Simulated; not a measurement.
## Ta8H4C: geometry relaxation (part 3 of 3)

Continued. System: Ta8H4C (slab, 13 atoms in the cell). Method: DFT PBEsol, scalar-relativistic, plane waves, PAW, no spin polarisation; cutoff 420 eV, 6×6×1 k-mesh, Gaussian smearing of 0.1 eV. The structure derives from an entry of the Crystallography Open Database. The input holds or restrains some coordinates. It belongs to a series of runs on one base structure; here: CH4 put at a top Ta site.

Geometry of the input (Å; fractional positions):
```
4.6394  0.0000  0.0000
-2.3197  4.0178  0.0000
0.0000  0.0000  27.0787
Ta 0.6667  0.3333  0.3139
Ta 0.3333  0.6667  0.3489
Ta 0.0000  0.0000  0.3838
Ta 0.6667  0.3333  0.4188
Ta 0.3333  0.6667  0.4500
Ta 0.0000  0.0000  0.4911
Ta 0.6667  0.3333  0.5214
Ta 0.3333  0.6667  0.5460
H  0.6667  0.3333  0.6443
C  0.6667  0.3333  0.6845
H  0.8238  0.2367  0.6978
H  0.7633  0.5870  0.6978
H  0.4130  0.1762  0.6978
```

Trajectory as extended XYZ, continued:
```
13
Lattice="4.6394 0.0000 0.0000 -2.3197 4.0178 0.0000 0.0000 0.0000 27.0787" Properties=species:S:1:pos:R:3:forces:R:3 step=6 energy=-78755.01671 accepted=F
Ta    2.3197    1.3393    8.5000    0.0000   0.0000   1.9388
Ta    0.0000    2.6785    9.4470    0.0000   0.0000   0.0374
Ta    0.0000    0.0000   10.3940    0.0000   0.0000  -1.1679
Ta    2.3197    1.3393   11.3410    0.0000   0.0000  -0.7951
Ta    0.0000    2.6785   12.1900    0.0000   0.0000  -0.0288
Ta    0.0000    0.0000   13.3034    0.0000   0.0000  -0.0199
Ta    2.3197    1.3393   14.1175    0.0000   0.0000   0.0351
Ta    0.0000    2.6785   14.7900    0.0000   0.0000   0.0029
H     2.3197    1.3393   17.5649    0.0000   0.0000  -0.0458
C     2.3197    1.3393   18.6656    0.0000   0.0000   0.2070
H     3.3597    1.2533   19.0291   -0.2055   0.0194  -0.0546
H     1.8741    2.2829   19.0291    0.0859  -0.1877  -0.0546
H     1.7252    0.4816   19.0291    0.1196   0.1682  -0.0546
13
Lattice="4.6394 0.0000 0.0000 -2.3197 4.0178 0.0000 0.0000 0.0000 27.0787" Properties=species:S:1:pos:R:3:forces:R:3 step=7 energy=-78755.01780
Ta    2.3197    1.3393    8.5000    0.0000   0.0000   1.9359
Ta    0.0000    2.6785    9.4470    0.0000   0.0000   0.0364
Ta    0.0000    0.0000   10.3940    0.0000   0.0000  -1.1733
Ta    2.3197    1.3393   11.3410    0.0000   0.0000  -0.8027
Ta    0.0000    2.6785   12.1889    0.0000   0.0000  -0.0224
Ta    0.0000    0.0000   13.3016    0.0000   0.0000  -0.0061
Ta    2.3197    1.3393   14.1178    0.0000   0.0000   0.0185
Ta    0.0000    2.6785   14.7881    0.0000   0.0000   0.0101
H     2.3197    1.3393   17.5067    0.0000   0.0000   0.0049
C     2.3197    1.3393   18.6092    0.0000   0.0000  -0.0018
H     3.3375    1.1492   18.9735    0.0254  -0.0002   0.0002
H     1.9754    2.3157   18.9735   -0.0126   0.0221   0.0002
H     1.6462    0.5529   18.9735   -0.0129  -0.0219   0.0002
13
Lattice="4.6394 0.0000 0.0000 -2.3197 4.0178 0.0000 0.0000 0.0000 27.0787" Properties=species:S:1:pos:R:3:forces:R:3 step=8 energy=-78755.01801
Ta    2.3197    1.3393    8.5000    0.0000   0.0000   1.9356
Ta    0.0000    2.6785    9.4470    0.0000   0.0000   0.0346
Ta    0.0000    0.0000   10.3940    0.0000   0.0000  -1.1734
Ta    2.3197    1.3393   11.3410    0.0000   0.0000  -0.7964
Ta    0.0000    2.6785   12.1885    0.0000   0.0000   0.0005
Ta    0.0000    0.0000   13.3010    0.0000   0.0000   0.0101
Ta    2.3197    1.3393   14.1199    0.0000   0.0000   0.0029
Ta    0.0000    2.6785   14.7905    0.0000   0.0000  -0.0163
H     2.3197    1.3393   17.5129    0.0000   0.0000  -0.0035
C     2.3197    1.3393   18.6152    0.0000   0.0000   0.1122
H     3.3566    1.2450   18.9782   -0.1339   0.0149  -0.0354
H     1.8828    2.2844   18.9782    0.0541  -0.1233  -0.0354
H     1.7196    0.4884   18.9782    0.0798   0.1085  -0.0354
13
Lattice="4.6394 0.0000 0.0000 -2.3197 4.0178 0.0000 0.0000 0.0000 27.0787" Properties=species:S:1:pos:R:3:forces:R:3 step=9 energy=-78755.01893
Ta    2.3197    1.3393    8.5000    0.0000   0.0000   1.9359
Ta    0.0000    2.6785    9.4470    0.0000   0.0000   0.0344
Ta    0.0000    0.0000   10.3940    0.0000   0.0000  -1.1735
Ta    2.3197    1.3393   11.3410    0.0000   0.0000  -0.7973
Ta    0.0000    2.6785   12.1885    0.0000   0.0000  -0.0010
Ta    0.0000    0.0000   13.3011    0.0000   0.0000   0.0074
Ta    2.3197    1.3393   14.1196    0.0000   0.0000   0.0067
Ta    0.0000    2.6785   14.7903    0.0000   0.0000  -0.0140
H     2.3197    1.3393   17.5264    0.0000   0.0000  -0.0006
C     2.3197    1.3393   18.6287    0.0000   0.0000   0.0050
H     3.3522    1.2406   18.9914   -0.0130   0.0040  -0.0011
H     1.8889    2.2827   18.9914    0.0030  -0.0133  -0.0011
H     1.7180    0.4944   18.9914    0.0100   0.0093  -0.0011
13
Lattice="4.6394 0.0000 0.0000 -2.3197 4.0178 0.0000 0.0000 0.0000 27.0787" Properties=species:S:1:pos:R:3:forces:R:3 step=10 energy=-78755.01893
Ta    2.3197    1.3393    8.5000    0.0000   0.0000   1.9359
Ta    0.0000    2.6785    9.4470    0.0000   0.0000   0.0343
Ta    0.0000    0.0000   10.3940    0.0000   0.0000  -1.1735
Ta    2.3197    1.3393   11.3410    0.0000   0.0000  -0.7973
Ta    0.0000    2.6785   12.1885    0.0000   0.0000  -0.0009
Ta    0.0000    0.0000   13.3011    0.0000   0.0000   0.0074
Ta    2.3197    1.3393   14.1196    0.0000   0.0000   0.0067
Ta    0.0000    2.6785   14.7903    0.0000   0.0000  -0.0140
H     2.3197    1.3393   17.5264    0.0000   0.0000  -0.0003
C     2.3197    1.3393   18.6287    0.0000   0.0000   0.0050
H     3.3522    1.2406   18.9914   -0.0133   0.0040  -0.0011
H     1.8889    2.2827   18.9914    0.0032  -0.0135  -0.0011
H     1.7180    0.4944   18.9914    0.0101   0.0095  -0.0011
13
Lattice="4.6394 0.0000 0.0000 -2.3197 4.0178 0.0000 0.0000 0.0000 27.0787" Properties=species:S:1:pos:R:3:forces:R:3 step=11 energy=-78755.01919
Ta    2.3197    1.3393    8.5000    0.0000   0.0000   1.9358
Ta    0.0000    2.6785    9.4470    0.0000   0.0000   0.0349
Ta    0.0000    0.0000   10.3940    0.0000   0.0000  -1.1720
Ta    2.3197    1.3393   11.3410    0.0000   0.0000  -0.7957
Ta    0.0000    2.6785   12.1884    0.0000   0.0000  -0.0002
Ta    0.0000    0.0000   13.3019    0.0000   0.0000   0.0009
Ta    2.3197    1.3393   14.1198    0.0000   0.0000   0.0071
Ta    0.0000    2.6785   14.7902    0.0000   0.0000  -0.0111
H     2.3197    1.3393   17.5383    0.0000   0.0000  -0.0022
C     2.3197    1.3393   18.6405    0.0000   0.0000   0.0060
H     3.3553    1.2784   19.0030   -0.0185   0.0028  -0.0012
H     1.8546    2.2666   19.0030    0.0068  -0.0174  -0.0012
H     1.7491    0.4728   19.0030    0.0117   0.0146  -0.0012
13
Lattice="4.6394 0.0000 0.0000 -2.3197 4.0178 0.0000 0.0000 0.0000 27.0787" Properties=species:S:1:pos:R:3:forces:R:3 step=12 energy=-78755.01929
Ta    2.3197    1.3393    8.5000    0.0000   0.0000   1.9338
Ta    0.0000    2.6785    9.4470    0.0000   0.0000   0.0362
Ta    0.0000    0.0000   10.3940    0.0000   0.0000  -1.1735
Ta    2.3197    1.3393   11.3410    0.0000   0.0000  -0.7968
Ta    0.0000    2.6785   12.1877    0.0000   0.0000   0.0030
Ta    0.0000    0.0000   13.3017    0.0000   0.0000   0.0018
Ta    2.3197    1.3393   14.1207    0.0000   0.0000  -0.0035
Ta    0.0000    2.6785   14.7890    0.0000   0.0000   0.0002
H     2.3197    1.3393   17.5508    0.0000   0.0000  -0.0002
C     2.3197    1.3393   18.6530    0.0000   0.0000   0.0204
H     3.3574    1.3223   19.0158   -0.0350   0.0011  -0.0071
H     1.8155    2.2465   19.0158    0.0166  -0.0308  -0.0071
H     1.7861    0.4491   19.0158    0.0184   0.0298  -0.0071
13
Lattice="4.6394 0.0000 0.0000 -2.3197 4.0178 0.0000 0.0000 0.0000 27.0787" Properties=species:S:1:pos:R:3:forces:R:3 step=13 energy=-78755.01936
Ta    2.3197    1.3393    8.5000    0.0000   0.0000   1.9343
Ta    0.0000    2.6785    9.4470    0.0000   0.0000   0.0364
Ta    0.0000    0.0000   10.3940    0.0000   0.0000  -1.1721
Ta    2.3197    1.3393   11.3410    0.0000   0.0000  -0.7957
Ta    0.0000    2.6785   12.1880    0.0000   0.0000   0.0006
Ta    0.0000    0.0000   13.3022    0.0000   0.0000  -0.0018
Ta    2.3197    1.3393   14.1205    0.0000   0.0000   0.0001
Ta    0.0000    2.6785   14.7893    0.0000   0.0000  -0.0006
H     2.3197    1.3393   17.5472    0.0000   0.0000   0.0005
C     2.3197    1.3393   18.6494    0.0000   0.0000   0.0017
H     3.3565    1.3255   19.0124   -0.0085   0.0005  -0.0013
H     1.8131    2.2441   19.0124    0.0038  -0.0076  -0.0013
H     1.7894    0.4482   19.0124    0.0047   0.0071  -0.0013
13
Lattice="4.6394 0.0000 0.0000 -2.3197 4.0178 0.0000 0.0000 0.0000 27.0787" Properties=species:S:1:pos:R:3:forces:R:3 step=14 energy=-78755.01936
Ta    2.3197    1.3393    8.5000    0.0000   0.0000   1.9344
Ta    0.0000    2.6785    9.4470    0.0000   0.0000   0.0364
Ta    0.0000    0.0000   10.3940    0.0000   0.0000  -1.1721
Ta    2.3197    1.3393   11.3410    0.0000   0.0000  -0.7957
Ta    0.0000    2.6785   12.1880    0.0000   0.0000   0.0004
Ta    0.0000    0.0000   13.3022    0.0000   0.0000  -0.0019
Ta    2.3197    1.3393   14.1205    0.0000   0.0000   0.0000
Ta    0.0000    2.6785   14.7893    0.0000   0.0000  -0.0006
H     2.3197    1.3393   17.5472    0.0000   0.0000   0.0007
C     2.3197    1.3393   18.6494    0.0000   0.0000   0.0025
H     3.3565    1.3255   19.0124   -0.0090   0.0005  -0.0013
H     1.8131    2.2441   19.0124    0.0040  -0.0081  -0.0013
H     1.7894    0.4482   19.0124    0.0050   0.0075  -0.0013
```

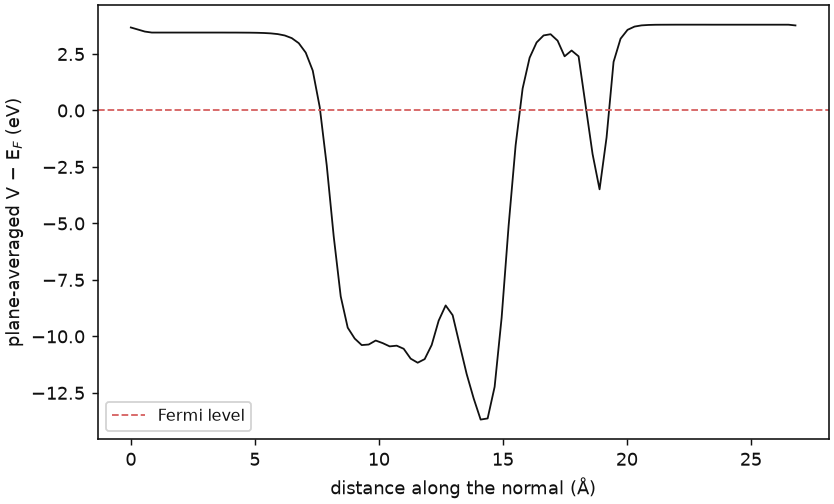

Plane average of the electrostatic potential energy of an electron across the cell, from the Fermi level. The vacuum level lies 3.80 eV above the Fermi level on the upper side and 3.45 eV on the lower.

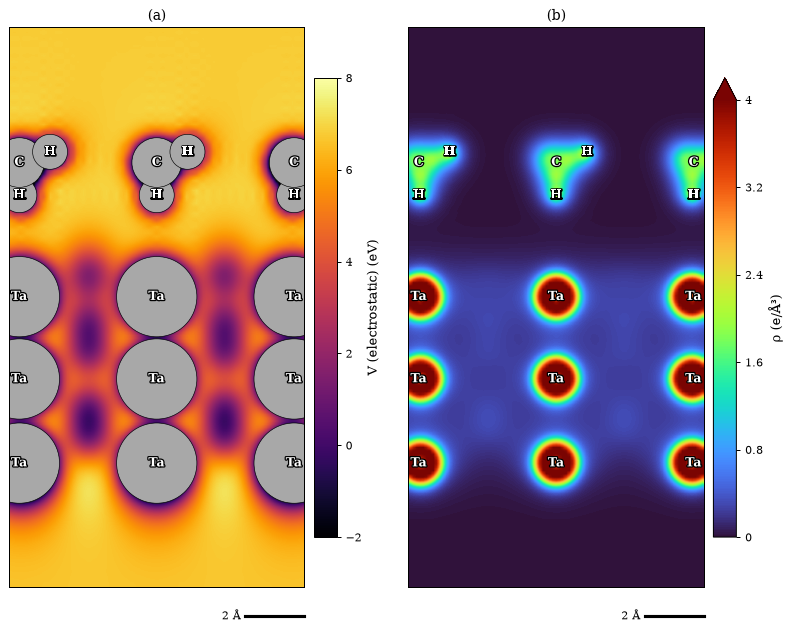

(a) electrostatic potential (local pseudopotential plus Hartree) felt by an electron; (b) valence electron density on the (010) plane of the calculation cell, a cut from vacuum to vacuum. Grey discs, where drawn, cover atomic cores. The section cuts through Ta, H and C sites. C–H (1.10 Å): ρ is about 1.9 e/Å³ halfway. Ta–Ta (2.78 Å): ρ at the midpoint is about 0.37 e/Å³. Ta–Ta (2.84 Å): the density is about 0.34 e/Å³ at the midpoint. The density dies away to nearly zero in the vacuum. The plotted fields are those of the smooth pseudo-waves, so they aren't physical inside the PAW spheres.

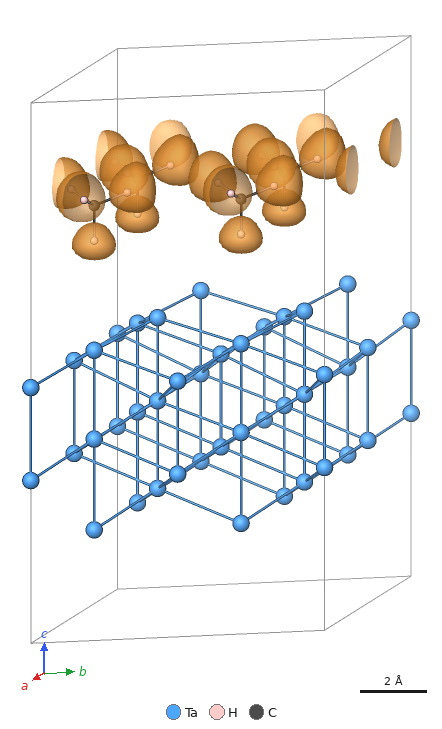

Isosurface of the electron localisation function at 0.9 (orange), seen slightly off an axis. Core shells and regions of very low density are left out. Sticks mark near contacts. The ELF exceeds this value in four regions around hydrogen nuclei, counted in one cell of 13 atoms. Along the contacts the grid gives the following. Ta–Ta (2.60 Å): the ELF is about 0.35 at the midpoint (no localised pair between them).

Results in brief:

| quantity | value |
| --- | --- |
| outcome | converged under the restraints of the input |
| electrons treated | 112 |
| free energy | −78755.0194 eV |
| work function, top face | 3.80 eV |
| work function, bottom face | 3.45 eV |
| Fermi energy | 3.100 eV |
| gap on the k-point mesh | none (metallic) |
| final volume | 504.75 Å³ |
| work function (upper face) | 3.80 eV |
| largest force (length of the vector) at the end, held atoms and coordinates included | 1.934 eV/Å |
| wall time | 3.2 min (CPU time 11 min) |
| peak memory | 1.1 GiB |

Notes:

The program warns: the exchange-correlation potential is rough where the density is thin. Spin–orbit coupling is left out, which matters for Ta.
